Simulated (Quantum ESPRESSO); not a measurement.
# Single-point calculation, with input and output: NiSi₂

NiSi₂ (Fm-3m, 3 atoms in the cell), computed with Kohn-Sham DFT of a periodic cell, PBE, SG15 PBE 1.2, spin-polarised (Quantum ESPRESSO 7.5).

The structure derives from an entry of the Crystallography Open Database.

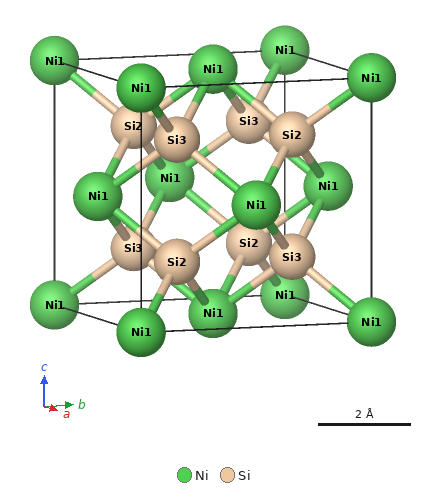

Figure 1. The structure as given in the input (ball-and-stick view of the cell 4 times as large as that of the calculation, set on its symmetry axes, seen slightly off an axis; atoms are numbered from 1 in the order of the input). An atom can appear more than once, as a periodic image. Near neighbours in the periodic cell (some may lie outside the picture): Ni has 8 Si at 2.34 Å; Si has 4 Ni at 2.34 Å.

Key numbers:

| quantity | value |
| --- | --- |
| outcome | converged |
| space group (tolerance 0.01 Å) | Fm-3m (225) |
| electrons treated | 26 |
| free energy | −4410.2388 eV |
| Fermi energy | 13.666 eV |
| gap on the k-point mesh | none (metallic) |
| net moment of the cell | 0.00 μB |
| integrated absolute moment | 0.00 μB |
| pressure | 5.05 GPa |
| largest force (length of the vector) | under 0.001 eV/Å |
| hardware | 2 threads of Arm Neoverse V1, 24 GiB of memory available, shared host |
| wall time | 13 s (CPU time 26 s) |
| peak memory | 0.16 GiB |

Remarks:

Points of doubt noted for this run: coarse mesh. The k-point mesh may be coarse for a cell of this size, so the results may not be converged.

The input:
```
&CONTROL
  calculation = 'scf'
  prefix = 'pwscf'
  outdir = './tmp'
  pseudo_dir = './pseudo'
  tprnfor = .true.
  tstress = .true.
  disk_io = 'nowf'
/
&SYSTEM
  ibrav = 0
  nat = 3
  ntyp = 2
  ecutwfc = 70
  nbnd = 23
  occupations = 'smearing'
  smearing = 'fd'
  degauss = 0.00367493
  nspin = 2
  starting_magnetization(1) = 0.0556
  starting_magnetization(2) = 0
/
&ELECTRONS
  conv_thr = 6d-10
  electron_maxstep = 120
  mixing_beta = 0.3
/
ATOMIC_SPECIES
Ni    58.6934 Ni_ONCV_PBE-1.2.upf
Si    28.0850 Si_ONCV_PBE-1.2.upf
CELL_PARAMETERS angstrom
   0.0000000000    2.7030000000    2.7030000000
   2.7030000000    0.0000000000    2.7030000000
   2.7030000000    2.7030000000    0.0000000000
ATOMIC_POSITIONS crystal
Ni     0.0000000000    0.0000000000    0.0000000000
Si     0.7500000000    0.7500000000    0.7500000000
Si     0.2500000000    0.2500000000    0.2500000000
K_POINTS automatic
4 4 4 0 0 0
```

Command:
```bash
OMP_NUM_THREADS=1 mpirun -n 2 pw.x -nk 2 -in pw.in > pw.out
```

Log:
```
This program is part of the open-source Quantum ESPRESSO suite
     for quantum simulation of materials; please cite
         "P. Giannozzi et al., J. Phys.:Condens. Matter 21 395502 (2009);
         "P. Giannozzi et al., J. Phys.:Condens. Matter 29 465901 (2017);
         "P. Giannozzi et al., J. Chem. Phys. 152 154105 (2020);
          URL
     in publications or presentations arising from this work. More details at

     Message from routine setup:
     using ibrav=0 with symmetry is DISCOURAGED, use correct ibrav instead

     K-points division:     npool     =       2
     Subspace diagonalization in iterative solution of the eigenvalue problem:
     a serial algorithm will be used

     G-vector sticks info
     --------------------
     sticks:   dense  smooth     PW     G-vecs:    dense   smooth      PW
     Sum        1015    1015    301                21187    21187    3383

     Using Slab Decomposition

     bravais-lattice index     =            0
     lattice parameter (alat)  =       7.2237  a.u.
     unit-cell volume          =     266.5414 (a.u.)^3
     number of atoms/cell      =            3
     number of atomic types    =            2
     number of electrons       =        26.00
     number of Kohn-Sham states=           23
     kinetic-energy cutoff     =      70.0000  Ry
     charge density cutoff     =     280.0000  Ry
     scf convergence threshold =      6.0E-10
     mixing beta               =       0.3000
     number of iterations used =            8  plain     mixing
     Exchange-correlation= PBE
                           (   1   4   3   4   0   0   0)

     celldm(1)=   7.223703  celldm(2)=   0.000000  celldm(3)=   0.000000
     celldm(4)=   0.000000  celldm(5)=   0.000000  celldm(6)=   0.000000

     crystal axes: (cart. coord. in units of alat)
               a(1) = (   0.000000   0.707107   0.707107 )
               a(2) = (   0.707107   0.000000   0.707107 )
               a(3) = (   0.707107   0.707107   0.000000 )

     reciprocal axes: (cart. coord. in units 2 pi/alat)
               b(1) = ( -0.707107  0.707107  0.707107 )
               b(2) = (  0.707107 -0.707107  0.707107 )
               b(3) = (  0.707107  0.707107 -0.707107 )

     PseudoPot. # 1 for Ni read from file:
     Ni_ONCV_PBE-1.2.upf
     Pseudo is Norm-conserving, Zval = 18.0
     Generated using ONCVPSP code by D. R. Hamann
     Using radial grid of  602 points,  6 beta functions with:
                l(1) =   0
                l(2) =   0
                l(3) =   1
                l(4) =   1
                l(5) =   2
                l(6) =   2

     PseudoPot. # 2 for Si read from file:
     Si_ONCV_PBE-1.2.upf
     Pseudo is Norm-conserving, Zval =  4.0
     Generated using ONCVPSP code by D. R. Hamann
     Using radial grid of  602 points,  4 beta functions with:
                l(1) =   0
                l(2) =   0
                l(3) =   1
                l(4) =   1

     atomic species   valence    mass     pseudopotential
     Ni               18.00    58.69340     Ni( 1.00)
     Si                4.00    28.08500     Si( 1.00)

     Starting magnetic structure
     atomic species   magnetization
     Ni              0.056
     Si              0.000

     48 Sym. Ops., with inversion, found

   Cartesian axes

     site n.     atom                  positions (alat units)
         1        Ni     tau(   1) = (   0.0000000   0.0000000   0.0000000  )
         2        Si     tau(   2) = (   1.0606602   1.0606602   1.0606602  )
         3        Si     tau(   3) = (   0.3535534   0.3535534   0.3535534  )

     number of k points=     8  Fermi-Dirac smearing, width (Ry)=  0.0037
                       cart. coord. in units 2pi/alat
        k(    1) = (   0.0000000   0.0000000   0.0000000), wk =   0.0156250
        k(    2) = (   0.1767767   0.1767767  -0.1767767), wk =   0.1250000
        k(    3) = (  -0.3535534  -0.3535534   0.3535534), wk =   0.0625000
        k(    4) = (   0.3535534   0.0000000   0.0000000), wk =   0.0937500
        k(    5) = (  -0.1767767  -0.5303301   0.5303301), wk =   0.3750000
        k(    6) = (   0.0000000  -0.3535534   0.3535534), wk =   0.1875000
        k(    7) = (  -0.7071068   0.0000000   0.0000000), wk =   0.0468750
        k(    8) = (  -0.7071068   0.3535534   0.0000000), wk =   0.0937500

     Dense  grid:    21187 G-vectors     FFT dimensions: (  40,  40,  40)

     Generating pointlists ...
     new r_m :   0.2526 (alat units)  1.8247 (a.u.) for type    1
     new r_m :   0.2526 (alat units)  1.8247 (a.u.) for type    2

     Initial potential from superposition of free atoms

     starting charge      25.8761, renormalised to      26.0000
     Starting wfcs are random

     Self-consistent Calculation

     iteration #  1     ecut=    70.00 Ry     beta= 0.30
     Davidson diagonalization with overlap
     ethr =  1.00E-02,  avg # of iterations = 10.1

     Threshold (ethr) on eigenvalues was too large:
     Diagonalizing with lowered threshold

     Davidson diagonalization with overlap
     ethr =  4.78E-04,  avg # of iterations =  1.6

     total energy              =    -324.13622947 Ry
     estimated scf accuracy    <       0.12560220 Ry

     total magnetization       =     0.21 Bohr mag/cell
     absolute magnetization    =     0.21 Bohr mag/cell

     iteration #  2     ecut=    70.00 Ry     beta= 0.30
     Davidson diagonalization with overlap
     ethr =  4.83E-04,  avg # of iterations =  1.0

     total energy              =    -324.13984667 Ry
     estimated scf accuracy    <       0.05867553 Ry

     total magnetization       =     0.21 Bohr mag/cell
     absolute magnetization    =     0.22 Bohr mag/cell

     iteration #  3     ecut=    70.00 Ry     beta= 0.30
     Davidson diagonalization with overlap
     ethr =  2.26E-04,  avg # of iterations =  1.0

     total energy              =    -324.14291055 Ry
     estimated scf accuracy    <       0.02479774 Ry

     total magnetization       =     0.17 Bohr mag/cell
     absolute magnetization    =     0.17 Bohr mag/cell

     iteration #  4     ecut=    70.00 Ry     beta= 0.30
     Davidson diagonalization with overlap
     ethr =  9.54E-05,  avg # of iterations =  1.1

     total energy              =    -324.14618940 Ry
     estimated scf accuracy    <       0.00147694 Ry

     total magnetization       =     0.10 Bohr mag/cell
     absolute magnetization    =     0.10 Bohr mag/cell

     iteration #  5     ecut=    70.00 Ry     beta= 0.30
     Davidson diagonalization with overlap
     ethr =  5.68E-06,  avg # of iterations =  4.5

     total energy              =    -324.14649161 Ry
     estimated scf accuracy    <       0.00033938 Ry

     total magnetization       =     0.03 Bohr mag/cell
     absolute magnetization    =     0.03 Bohr mag/cell

     iteration #  6     ecut=    70.00 Ry     beta= 0.30
     Davidson diagonalization with overlap
     ethr =  1.31E-06,  avg # of iterations =  1.8

     total energy              =    -324.14655221 Ry
     estimated scf accuracy    <       0.00005194 Ry

     total magnetization       =     0.02 Bohr mag/cell
     absolute magnetization    =     0.02 Bohr mag/cell

     iteration #  7     ecut=    70.00 Ry     beta= 0.30
     Davidson diagonalization with overlap
     ethr =  2.00E-07,  avg # of iterations =  1.9

     total energy              =    -324.14656802 Ry
     estimated scf accuracy    <       0.00002532 Ry

     total magnetization       =    -0.00 Bohr mag/cell
     absolute magnetization    =     0.01 Bohr mag/cell

     iteration #  8     ecut=    70.00 Ry     beta= 0.30
     Davidson diagonalization with overlap
     ethr =  9.74E-08,  avg # of iterations =  1.4

     total energy              =    -324.14657306 Ry
     estimated scf accuracy    <       0.00000018 Ry

     total magnetization       =     0.01 Bohr mag/cell
     absolute magnetization    =     0.01 Bohr mag/cell

     iteration #  9     ecut=    70.00 Ry     beta= 0.30
     Davidson diagonalization with overlap
     ethr =  7.10E-10,  avg # of iterations =  3.0

     total energy              =    -324.14657330 Ry
     estimated scf accuracy    <       0.00000011 Ry

     total magnetization       =     0.00 Bohr mag/cell
     absolute magnetization    =     0.00 Bohr mag/cell

     iteration # 10     ecut=    70.00 Ry     beta= 0.30
     Davidson diagonalization with overlap
     ethr =  4.42E-10,  avg # of iterations =  1.9

     total energy              =    -324.14657336 Ry
     estimated scf accuracy    <       0.00000005 Ry

     total magnetization       =     0.00 Bohr mag/cell
     absolute magnetization    =     0.00 Bohr mag/cell

     iteration # 11     ecut=    70.00 Ry     beta= 0.30
     Davidson diagonalization with overlap
     ethr =  1.75E-10,  avg # of iterations =  1.2

     total energy              =    -324.14657337 Ry
     estimated scf accuracy    <          4.7E-09 Ry

     total magnetization       =     0.00 Bohr mag/cell
     absolute magnetization    =     0.00 Bohr mag/cell

     iteration # 12     ecut=    70.00 Ry     beta= 0.30
     Davidson diagonalization with overlap
     ethr =  1.82E-11,  avg # of iterations =  2.0

     total energy              =    -324.14657338 Ry
     estimated scf accuracy    <          8.1E-10 Ry

     total magnetization       =     0.00 Bohr mag/cell
     absolute magnetization    =     0.00 Bohr mag/cell

     iteration # 13     ecut=    70.00 Ry     beta= 0.30
     Davidson diagonalization with overlap
     ethr =  3.12E-12,  avg # of iterations =  1.4

     Magnetic moment per site  (integrated on atomic sphere of radius R)
     atom   1 (R=0.253)  charge= 16.5915  magn=  0.0000
     atom   2 (R=0.253)  charge=  1.7732  magn=  0.0000
     atom   3 (R=0.253)  charge=  1.7732  magn=  0.0000

     End of self-consistent calculation

 ------ SPIN UP ------------

          k = 0.0000 0.0000 0.0000 (  2685 PWs)   bands (ev):

   -90.9530 -51.3400 -51.3400 -51.3400  -0.0527   8.5455   8.5455   8.5455
    10.2343  10.2343  13.5020  15.4749  15.4749  15.4749  16.0512  16.0512
    16.0512  18.5315  18.5315  18.5315  20.6634  20.6634  22.9674

          k = 0.1768 0.1768-0.1768 (  2644 PWs)   bands (ev):

   -90.9530 -51.3405 -51.3401 -51.3401   0.8637   6.8831   8.7864   8.7864
    10.1566  10.1566  11.2804  13.6532  13.6532  14.8862  16.2482  16.2482
    17.2619  19.2155  19.2155  19.9544  24.5074  24.5074  26.6938

          k =-0.3536-0.3536 0.3536 (  2638 PWs)   bands (ev):

   -90.9530 -51.3411 -51.3402 -51.3402   3.1808   3.7779   8.9651   8.9651
    10.0177  10.4093  10.4093  12.3580  12.3580  15.5813  15.5813  15.5873
    16.3848  22.9654  22.9654  23.8106  24.8426  24.8426  24.8970

          k = 0.3536 0.0000 0.0000 (  2650 PWs)   bands (ev):

   -90.9530 -51.3405 -51.3402 -51.3402   1.1674   7.3179   8.7086   8.7086
     9.2819  10.4326  11.9700  11.9700  12.0933  13.3340  15.7329  18.8064
    19.6436  19.6436  20.9984  21.5855  21.5855  24.7750  27.1742

          k =-0.1768-0.5303 0.5303 (  2634 PWs)   bands (ev):

   -90.9530 -51.3409 -51.3405 -51.3403   3.1600   5.1997   7.8202   8.9731
     9.0749  10.1982  10.3521  11.2443  11.2530  14.0394  17.6189  17.8641
    19.1314  20.3364  23.5028  24.0092  25.7382  25.8506  26.2954

          k = 0.0000-0.3536 0.3536 (  2642 PWs)   bands (ev):

   -90.9530 -51.3408 -51.3405 -51.3402   2.3352   5.7718   7.7680   9.3981
     9.6506   9.8111  10.5492  10.9650  12.6375  14.8034  16.5351  17.3651
    19.6694  19.9796  20.7544  22.3462  24.5615  25.5973  29.7716

          k =-0.7071 0.0000 0.0000 (  2650 PWs)   bands (ev):

   -90.9530 -51.3410 -51.3405 -51.3405   3.9425   5.7581   6.4608   9.2828
     9.2828  10.1159  10.1159  10.3204  10.6380  13.3157  15.1820  21.4725
    22.1054  22.1054  23.6072  24.8063  24.8063  28.0755  28.4970

          k =-0.7071 0.3536 0.0000 (  2608 PWs)   bands (ev):

   -90.9530 -51.3407 -51.3407 -51.3405   4.8729   4.8729   6.7396   7.0663
    10.0101  10.0101  10.1174  10.5729  11.3260  15.9967  15.9967  18.4393
    19.0357  22.2344  23.1666  25.4062  25.4062  26.4070  26.4070

 ------ SPIN DOWN ----------

          k = 0.0000 0.0000 0.0000 (  2685 PWs)   bands (ev):

   -90.9530 -51.3400 -51.3400 -51.3400  -0.0526   8.5456   8.5456   8.5456
    10.2344  10.2344  13.5021  15.4749  15.4749  15.4749  16.0513  16.0513
    16.0513  18.5315  18.5315  18.5315  20.6635  20.6635  22.9674

          k = 0.1768 0.1768-0.1768 (  2644 PWs)   bands (ev):

   -90.9530 -51.3405 -51.3401 -51.3401   0.8637   6.8831   8.7864   8.7864
    10.1566  10.1566  11.2804  13.6533  13.6533  14.8862  16.2482  16.2482
    17.2619  19.2156  19.2156  19.9544  24.5075  24.5075  26.6938

          k =-0.3536-0.3536 0.3536 (  2638 PWs)   bands (ev):

   -90.9529 -51.3410 -51.3402 -51.3402   3.1808   3.7780   8.9651   8.9651
    10.0177  10.4093  10.4093  12.3581  12.3581  15.5813  15.5813  15.5874
    16.3848  22.9655  22.9655  23.8106  24.8426  24.8426  24.8970

          k = 0.3536 0.0000 0.0000 (  2650 PWs)   bands (ev):

   -90.9529 -51.3405 -51.3402 -51.3402   1.1674   7.3179   8.7086   8.7086
     9.2819  10.4326  11.9701  11.9701  12.0934  13.3340  15.7329  18.8064
    19.6436  19.6436  20.9984  21.5856  21.5856  24.7751  27.1743

          k =-0.1768-0.5303 0.5303 (  2634 PWs)   bands (ev):

   -90.9529 -51.3409 -51.3405 -51.3403   3.1601   5.1997   7.8203   8.9731
     9.0750  10.1982  10.3522  11.2443  11.2531  14.0394  17.6189  17.8642
    19.1314  20.3364  23.5028  24.0093  25.7383  25.8507  26.2955

          k = 0.0000-0.3536 0.3536 (  2642 PWs)   bands (ev):

   -90.9529 -51.3408 -51.3405 -51.3402   2.3353   5.7718   7.7680   9.3981
     9.6507   9.8112  10.5493  10.9650  12.6376  14.8034  16.5352  17.3651
    19.6694  19.9797  20.7544  22.3463  24.5616  25.5973  29.7711

          k =-0.7071 0.0000 0.0000 (  2650 PWs)   bands (ev):

   -90.9529 -51.3410 -51.3404 -51.3404   3.9425   5.7581   6.4609   9.2829
     9.2829  10.1159  10.1159  10.3204  10.6380  13.3157  15.1820  21.4725
    22.1055  22.1055  23.6073  24.8063  24.8063  28.0756  28.4971

          k =-0.7071 0.3536 0.0000 (  2608 PWs)   bands (ev):

   -90.9529 -51.3407 -51.3407 -51.3404   4.8730   4.8730   6.7396   7.0663
    10.0101  10.0101  10.1174  10.5730  11.3260  15.9967  15.9967  18.4394
    19.0358  22.2344  23.1666  25.4063  25.4063  26.4070  26.4070

     the Fermi energy is    13.6662 ev

!    total energy              =    -324.14657338 Ry
     estimated scf accuracy    <          2.8E-10 Ry
     smearing contrib. (-TS)   =      -0.00129884 Ry
     internal energy E=F+TS    =    -324.14527454 Ry

     The total energy is F=E-TS. E is the sum of the following terms:
     one-electron contribution =    -227.77059228 Ry
     hartree contribution      =     124.69821329 Ry
     xc contribution           =     -35.27943167 Ry
     ewald contribution        =    -185.79346389 Ry

     total magnetization       =     0.00 Bohr mag/cell
     absolute magnetization    =     0.00 Bohr mag/cell

     convergence has been achieved in  13 iterations

     Forces acting on atoms (cartesian axes, Ry/au):

     atom    1 type  1   force =     0.00000000    0.00000000   -0.00000000
     atom    2 type  2   force =     0.00000000   -0.00000000   -0.00000000
     atom    3 type  2   force =    -0.00000000    0.00000000    0.00000000

     Total force =     0.000000     Total SCF correction =     0.000000

     Computing stress (Cartesian axis) and pressure

          total   stress  (Ry/bohr**3)                   (kbar)     P=       50.46
   0.00034300   0.00000000  -0.00000000           50.46        0.00       -0.00
   0.00000000   0.00034300   0.00000000            0.00       50.46        0.00
  -0.00000000   0.00000000   0.00034300           -0.00        0.00       50.46

=------------------------------------------------------------------------------=
   JOB DONE.
=------------------------------------------------------------------------------=
```

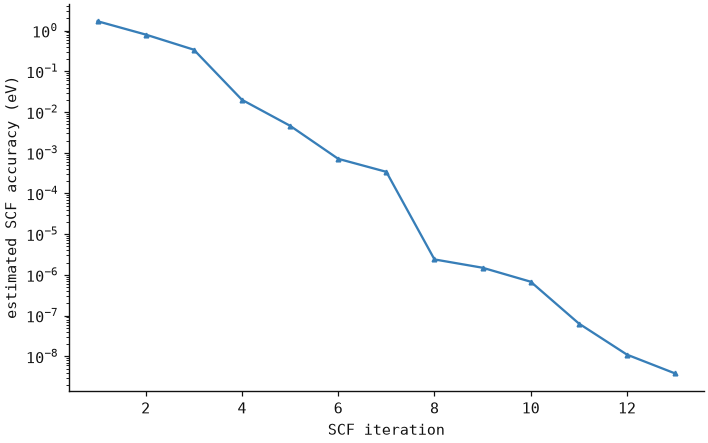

Figure 2. Convergence of the self-consistent field: estimated SCF accuracy against the iteration. The field takes 13 iterations in all.
